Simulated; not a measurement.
# HfO2 (P4_2/nmc): band structure with PBE

Aim: the band structure of HfO2 with PBE.

Everything below comes from runs of the program. Logs are shortened: lines on timing, memory, paths and dates and some standing lists are left out, and cuts for length are marked.

## 1. The structure

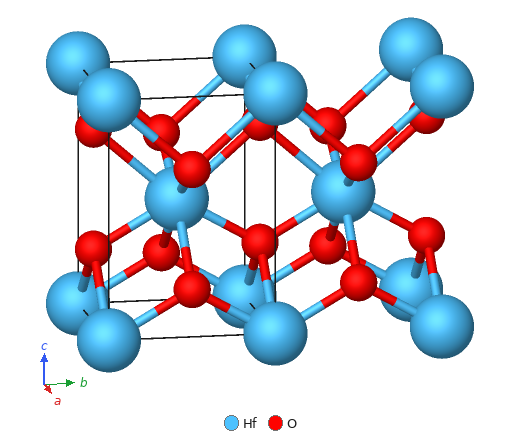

The structure, seen slightly off an axis (hafnium blue, oxygen red).

Measurements of this composition are mostly on another form, of space group No. 14.

## 2. Band structure, PBE

The input, input.yaml:

```yaml
crystal:
  lattice:
    - [3.55801933, 0.0, 0.0]
    - [0.0, 3.55801933, 0.0]
    - [0.0, 0.0, 5.17186121]
  atoms:
    - { symbol: Hf, position: [0.0, 0.0, 0.0] }
    - { symbol: Hf, position: [0.5, 0.5, 0.5] }
    - { symbol: O, position: [0.0, 0.5, 0.19720788] }
    - { symbol: O, position: [0.5, 0.0, 0.30279212] }
    - { symbol: O, position: [0.5, 0.0, 0.80279212] }
    - { symbol: O, position: [0.0, 0.5, 0.69720788] }
hamiltonian:
  xc: pbe
  pseudopotentials: { kind: paw }
kpoints:
  mp_grid: { grid: [8, 8, 5] }
  band_path:
    path:
      - [[0.0, 0.0, 0.0], [0.0, 0.5, 0.0], [0.5, 0.5, 0.0], [0.0, 0.0, 0.0], [0.0, 0.0, 0.5], [0.0, 0.5, 0.5], [0.5, 0.5, 0.5], [0.0, 0.0, 0.5]]
      - [[0.0, 0.5, 0.0], [0.0, 0.5, 0.5]]
      - [[0.5, 0.5, 0.0], [0.5, 0.5, 0.5]]
    npoints: 14
scf:
  occupations: { method: fermi_dirac, width: 0.05 }
  n_extra_bands: 15
output:
  forces: true
  stress: true
  eigenvalues: true
  fatbands: false
```

Potentials or basis: built-in PAW.

Started as:

```console
dft run input.yaml --threads 2 --pin off --max-ram 5632MiB --backend cpu --events-out ev --progress --plain --runs-dir out
```

The log of the run:

```text
Warning: RAYON_NUM_THREADS=2 ignored (pool sized by the plan → 2); use --threads N
scf.n_extra_bands = 15 over 38 filled bands (N_el = 76.0): the run solves 53 bands
Engine: dft, x86_64-unknown-linux-gnu
Pseudopotentials: kind: paw
Pseudopotential: Hf, paw, valence charge 26, recommended cutoff 420 eV (normal), Hf.paw
Pseudopotential: O, paw, valence charge 6, recommended cutoff 420 eV (normal), O.paw
Functional definition: PBE
  parameter kappa = 0.804
  parameter beta = 0.06672455060314922
  exchange = pbe_x(kappa = kappa, mu = beta*pi^2/3)
  correlation = pbe_c(beta = beta)
Crystal: 6 atoms, lattice volume = 65.473 Å³
Basis set: ecut = 420 eV, 1277 PW (Γ), exchange–correlation on 48×48×72 points (8 copies of the dense FFT grid, shifted against one another)
Bands: 53, of which v1, the nominal top of the filled ones, is band 38 counted from 1 (37 counted from 0)
Symmetry: 16 space group operations
Space group: P42/nmc (ITA 137), of the structure as read, at distance tolerance 4.0e-5 Å
k-points: 45 of 320
Non-local potential: Hf, projectors of the file, l = 0: 3, l = 1: 2, l = 2: 2, l = 3: 3
Non-local potential: O, projectors of the file, l = 0: 2, l = 1: 2, l = 2: 1
PAW form: soft (Blöchl's): semilocal exchange-correlation on the pseudo side does not see the compensation charge
PAW one-centre angular grid: Hf, 590 points (default); XC on 64 Gauss nodes
PAW one-centre angular grid: O, 110 points (default); XC on 64 Gauss nodes
Initial density: superposition of atomic densities (neutral atoms: chi_scale 0, normalization atom), corrected by the library's trained network
Initial wavefunctions: pseudopotential atomic-orbital guess
Functional: x = pbe(κ = 0.804, μ = 0.2195149727645171), c = pbe(β = 0.06672455060314922)
SCF iter   1: F=—  HF=-33722.957272 eV  |F-HF|=—  |Δ(HF+E_count)|=         —  Δρ=3.41e-3  dr2=1.99e-3  ethr=1.77e-3  ⟨swp⟩=5.5  Hψ=8003  notcnv=0  defer=103
preconditioner: auto → Resta (q_TF=auto, 2.797 Å⁻¹)  ε∞=4.5  [insulator: Δε(μ)=4.764 eV  Ē_g=20.907 eV  σ=0.050 eV  W_gap=1.00  n_scr=28 (ndim 8)  ℏωp=38.9 eV  f_vac=0.056  D(μ)=0.00/eV (n_scr^D=0)  ε∞_Penn≈4.5]
SCF iter   2: F=—  HF=-33722.958436 eV  |F-HF|=—  |Δ(HF+E_count)|=   1.16e-3  Δρ=1.83e-3  dr2=7.17e-4  ethr=2.62e-6  ⟨swp⟩=2.2  Hψ=4246  notcnv=0  defer=145
SCF iter   3: F=—  HF=-33722.958903 eV  |F-HF|=—  |Δ(HF+E_count)|=   4.67e-4  Δρ=5.79e-4  dr2=1.78e-4  ethr=9.43e-7  ⟨swp⟩=2.0  Hψ=3294  notcnv=0  defer=145
SCF iter   4: F=—  HF=-33722.958855 eV  |F-HF|=—  |Δ(HF+E_count)|=   4.81e-5  Δρ=1.66e-4  dr2=1.60e-5  ethr=2.34e-7  ⟨swp⟩=2.0  Hψ=3269  notcnv=0  defer=145
SCF iter   5: F=—  HF=-33722.958678 eV  |F-HF|=—  |Δ(HF+E_count)|=   1.78e-4  Δρ=8.19e-5  dr2=4.09e-6  ethr=2.10e-8  ⟨swp⟩=2.0  Hψ=3188  notcnv=0  defer=145
SCF iter   6: F=—  HF=-33722.958680 eV  |F-HF|=—  |Δ(HF+E_count)|=   1.92e-6  Δρ=2.76e-5  dr2=6.44e-7  ethr=5.38e-9  ⟨swp⟩=2.0  Hψ=3187  notcnv=0  defer=145
SCF iter   7: F=-33722.958680 eV  HF=-33722.958680 eV  |F-HF|=9.45e-8  |Δ(HF+E_count)|=   6.12e-7  Δρ=1.40e-5  dr2=7.40e-8  ethr=1.32e-10  ⟨swp⟩=9.0  Hψ=12240  notcnv=0
SCF 1 converged in 7 iterations: F = -33722.958680 eV  dr2 = 7.40e-8
NSCF: frozen V_eff on 129 k-points
SCF converged after 7 iterations
Free energy (F): -33722.958680 eV
Harris-Foulkes:  -33722.958680 eV  (|F-HF|=9.45e-8)
Internal energy: -33722.958680 eV  (E = F + TS)
E sigma→0 (E₀):  -33722.958680 eV
Fermi energy:    17.654536 eV
--- Per-component energies (eV) ---
  E_band       = 100.383281
  E_kinetic    = 1549.262093
  E_local      = -11583.077458  (includes V_loc(G=0)·N_el)
  E_nonlocal   = -2293.289056
  E_hartree    = 5316.547917
  E_xc         = -897.071349
  E_vxc        = -911.655010  (∫ρ·V_xc dr)
  E_paw        = -14487.571928  (= ΣΔE_a)
  E_vpaw       = 2706.055047  (= ΣTr[D̂ρ^β])
  E_aug_tail   = 0.010097  (compensation charges beyond the density's cutoff)
  E_ewald      = -11327.768996
  E_smearing   = -0.000000  (= −TS)
  E_closure    = -0.000000  (closes the sum)
  Σ components = -33722.958680   (vs F -33722.958680, Δ=0.00e0)
--- Forces (eV/Å), atoms counted from 1 ---
  atom   1  Hf     0.00000000     0.00000000    -0.00000000
  atom   2  Hf     0.00000000     0.00000000     0.00000000
  atom   3  O      0.00000000     0.00000000     0.14021646
  atom   4  O      0.00000000     0.00000000    -0.14021646
  atom   5  O      0.00000000     0.00000000    -0.14021646
  atom   6  O      0.00000000     0.00000000     0.14021646
  max |Σ_I F_I| component: 2.78e-17 eV/Å
--- Stress (GPa, compression-positive) ---
       10.311501       0.000000       0.000000
        0.000000      10.311501       0.000000
        0.000000       0.000000       9.394144
  P = ⅓ Tr σ = 10.0057 GPa (100.057 kbar)
--- Band table (eV; the first three rows and the last of 45) ---
  k-point 0: bands = ["-44.9281", "-44.9109", "-14.0151", "-13.6338", "-13.6338", "-13.5699", "-13.5195", "-13.5195", "-2.8968", "-1.2802", "-0.9225", "-0.4474", "5.2032", "5.2032", "5.2094", "5.2172", "5.2172", "5.2375", "5.2378", "5.2462", "5.2462", "5.2635", "5.2658", "5.2658", "5.2744", "5.4349", "9.8544", "10.4180", "10.6247", "10.6247", "12.5769", "12.5769", "13.8944", "13.8944", "14.5269", "15.0831", "15.1360", "15.1360", "19.9760", "19.9917", "21.2263", "21.4488", "21.7580", "22.8466", "24.3594", "24.3594", "26.1604", "26.1604", "26.6635", "29.0352", "29.1018", "30.1033", "30.8497"]
  k-point 1: bands = ["-44.9265", "-44.9125", "-13.9760", "-13.6230", "-13.6230", "-13.6162", "-13.5305", "-13.5305", "-2.7313", "-1.2038", "-1.1541", "-0.5183", "5.2048", "5.2048", "5.2094", "5.2186", "5.2186", "5.2399", "5.2449", "5.2449", "5.2522", "5.2599", "5.2609", "5.2637", "5.2637", "5.4073", "10.2129", "10.7326", "10.7326", "10.8054", "12.2117", "12.2117", "13.9092", "14.1865", "14.1865", "14.4926", "15.1604", "15.1604", "20.1085", "20.1896", "21.2241", "21.2803", "22.2561", "23.4445", "24.4208", "24.4208", "25.8720", "25.8720", "26.4394", "26.6526", "29.7334", "30.7601", "31.1536"]
  k-point 2: bands = ["-44.9222", "-44.9168", "-13.8706", "-13.7334", "-13.5948", "-13.5948", "-13.5591", "-13.5591", "-2.2839", "-1.6906", "-0.9975", "-0.7314", "5.2081", "5.2081", "5.2159", "5.2202", "5.2202", "5.2339", "5.2436", "5.2436", "5.2463", "5.2543", "5.2593", "5.2593", "5.2904", "5.3473", "11.0351", "11.0351", "11.1968", "11.6268", "11.6268", "11.8318", "12.5640", "13.1969", "14.5257", "14.5257", "15.1986", "15.1986", "20.4321", "20.7016", "20.8756", "21.1344", "23.2862", "24.6345", "24.6345", "24.6549", "24.7039", "25.3177", "25.3177", "25.7573", "29.5833", "30.1441", "31.8067"]
  k-point 44: bands = ["-44.9081", "-44.9081", "-13.9233", "-13.9233", "-13.8266", "-13.8266", "-13.6770", "-13.6770", "-0.9654", "-0.9654", "-0.8428", "-0.8428", "5.1947", "5.1947", "5.2104", "5.2104", "5.2202", "5.2202", "5.2219", "5.2219", "5.2252", "5.2252", "5.2665", "5.2665", "5.2809", "5.2809", "10.3050", "10.3050", "11.1675", "11.1675", "13.0099", "13.0099", "13.6239", "13.6239", "13.7911", "13.7911", "15.1658", "15.1658", "21.2155", "21.2155", "21.5364", "21.5364", "22.6357", "22.6357", "22.7584", "22.7584", "24.5633", "24.5633", "29.1153", "29.1153", "30.0394", "30.0394", "31.1420"]
```

Wall time 4.8 s (2 threads of Intel Xeon 6975P-C (Granite Rapids), shared host); peak memory 0.51 GiB.

Results:

```
Free energy             : -33722.9587 eV
Pressure                : 10.0 GPa
Largest force           : 0.140 eV/Å
Band gap on the k mesh  : 4.78 eV, indirect (least direct gap 4.84 eV)
Band gap along the path : 4.77 eV, indirect (least direct gap 4.84 eV)
```

Forces on the atoms (eV/Å):
```
Hf   0.000  0.000  0.000
Hf   0.000  0.000  0.000
O    0.000  0.000  0.140
O    0.000  0.000 -0.140
O    0.000  0.000 -0.140
O    0.000  0.000  0.140
```

Levels at the corners of the path, in eV from the valence-band top:
| point | band 34 | band 35 | band 36 | band 37 | band 38 | band 39 | band 40 | band 41 | band 42 | band 43 |
| --- | --- | --- | --- | --- | --- | --- | --- | --- | --- | --- |
| Γ | -1.31 | -0.68 | -0.12 | -0.07 | -0.07 | 4.77 | 4.79 | 6.02 | 6.24 | 6.55 |
| X | -2.17 | -1.40 | -1.40 | -0.14 | -0.14 | 5.18 | 5.18 | 6.21 | 6.21 | 7.55 |
| M | -1.07 | -0.80 | -0.80 | -0.50 | -0.50 | 5.81 | 5.81 | 6.20 | 6.20 | 7.35 |
| Γ | -1.31 | -0.68 | -0.12 | -0.07 | -0.07 | 4.77 | 4.79 | 6.02 | 6.24 | 6.55 |
| Z | -2.71 | -0.63 | -0.63 | 0.00 | 0.00 | 5.44 | 5.44 | 5.75 | 5.75 | 8.73 |
| R | -1.89 | -1.37 | -1.37 | -0.94 | -0.94 | 5.32 | 5.32 | 5.68 | 5.68 | 7.59 |
| A | -1.90 | -1.43 | -1.43 | -0.01 | -0.01 | 6.03 | 6.03 | 6.35 | 6.35 | 7.48 |
| Z | -2.71 | -0.63 | -0.63 | 0.00 | 0.00 | 5.44 | 5.44 | 5.75 | 5.75 | 8.73 |
| X | -2.17 | -1.40 | -1.40 | -0.14 | -0.14 | 5.18 | 5.18 | 6.21 | 6.21 | 7.55 |
| R | -1.89 | -1.37 | -1.37 | -0.94 | -0.94 | 5.32 | 5.32 | 5.68 | 5.68 | 7.59 |
| M | -1.07 | -0.80 | -0.80 | -0.50 | -0.50 | 5.81 | 5.81 | 6.20 | 6.20 | 7.35 |
| A | -1.90 | -1.43 | -1.43 | -0.01 | -0.01 | 6.03 | 6.03 | 6.35 | 6.35 | 7.48 |

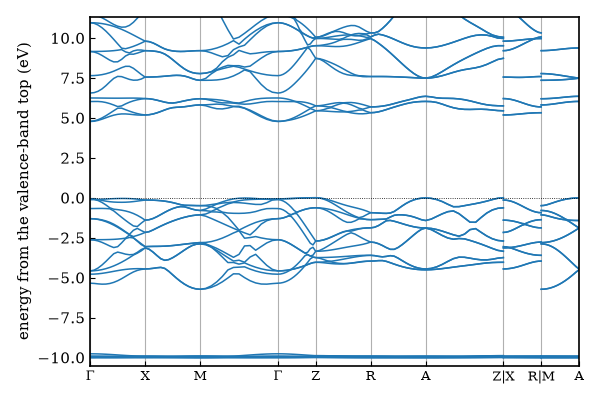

Bands along the path. Deeper bands lie below the picture.

Caveat: the pressure holds a Pulay correction of +0.8 GPa for the finite cutoff; spin-orbit coupling is left out, which moves the levels of the heavy elements. As with any semilocal functional, this PBE gap is likely too small.
